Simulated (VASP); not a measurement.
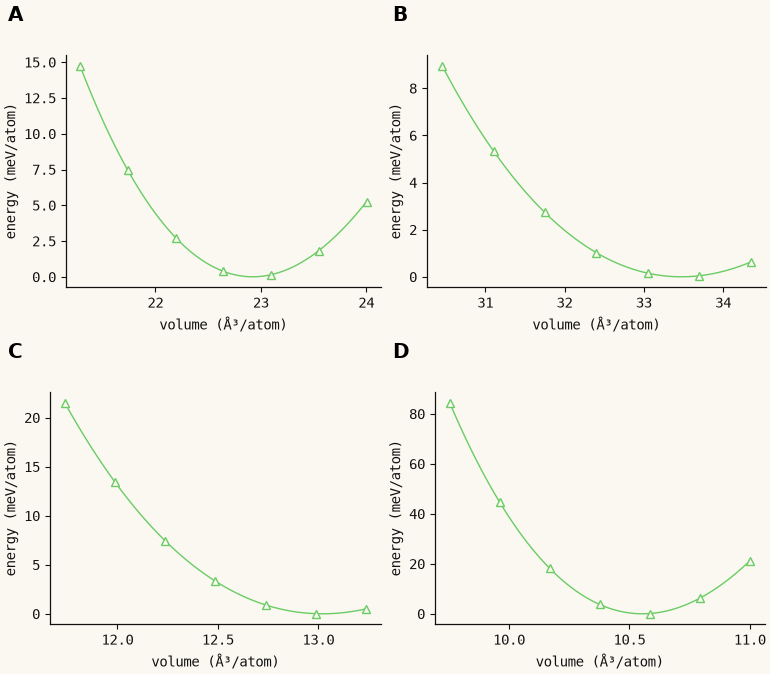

Each panel shows the energy against volume for one of these solids: CsH, Fm-3m (No. 225); Mg, I4/mmm (No. 139); NaF, Fm-3m (No. 225); WC, P-6m2 (No. 187).

Calculation (VASP 6.6.1): plane-wave DFT, no spin polarisation; energies at scaled volumes of the given cell, shape and fractions fixed, counted from the fit's minimum, third-order Birch-Murnaghan fit. Level: PBE.

Match the panels to the solids.

Answer. A is Mg (energy from 0.15 meV/atom to 14.74 meV/atom, V0 22.92 Å³/atom, B0 35.7 GPa); B is CsH (energy from 0.04 meV/atom to 8.95 meV/atom, V0 33.47 Å³/atom, B0 9.1 GPa); C is NaF (energy from 0.01 meV/atom to 21.50 meV/atom, V0 13.02 Å³/atom, B0 45.4 GPa); D is WC (energy from 0.10 meV/atom to 84.35 meV/atom, V0 10.55 Å³/atom, B0 388 GPa).

For Mg, limits of the calculation: the atomic fractions, and in a volume scan the shape, are frozen while scaling, which makes layered, chain and framework solids too stiff.

For WC, limits of the calculation: the atomic fractions, and in a volume scan the shape, are frozen while scaling, which makes layered, chain and framework solids too stiff.

Wall-clock times: PBE single point (4 runs), 6.5 to 45 s each; PBE equation of state (28 runs), 6.8 s to 4 min each. They ran on one MPI rank of various AMD EPYC and Intel Xeon processors. Launch command: `mpirun -np 1 vasp_std > vasp.out`. Each time covers all that its run computed. The hosts were shared, so the times are rough.
